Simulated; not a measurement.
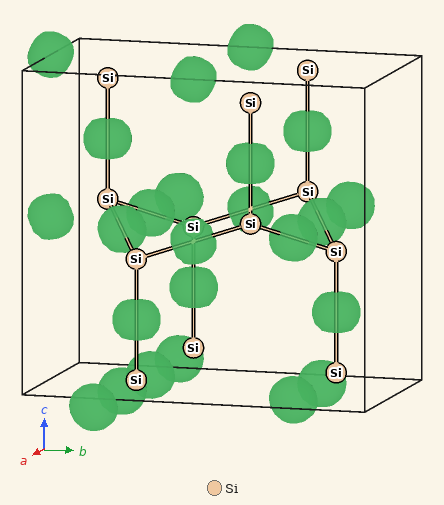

Figure. Si. Isosurface of the ELF at 0.9 (green), seen slightly off an axis. Only the valence region is drawn (cores and ρ < 0.01 e/Å³ removed). Sticks mark near contacts.

Space group Cmcm; a structure from a database of computed crystals, not necessarily the ambient phase; changed on purpose from its base cell (strain +0.0375 x Voigt [0, 1, 0, 0, 0, 0], atoms carried along).

Level of theory: DFT PBE, scalar-relativistic, plane waves, PAW.

Core electrons are frozen (PAW), and the valence fields are smoothed inside the atomic spheres.

Q: Where are the electrons localised?

A: At this value the surface marks out 16 regions between bonded Si–Si atoms (shared pairs), counted in one cell of 8 atoms. Regions shared between cells count once.

Values along some short contacts:
Si–Si (2.37 Å): the ELF peaks at about 0.95 between the atoms (a shared electron pair). Si–Si (2.43 Å): the ELF peaks at about 0.95 between the atoms; a covalent bond.

The PBE single point behind this (4 atoms in its input) took 18 s on one thread of Intel Xeon at 2.7 GHz, with a peak memory of 0.46 GiB. Launch command: `dft run input.yaml --threads 1 --pin off --max-ram 2560MiB --backend cpu --events-out ev --progress --plain --runs-dir out`. The host was shared, and the program was a development build.
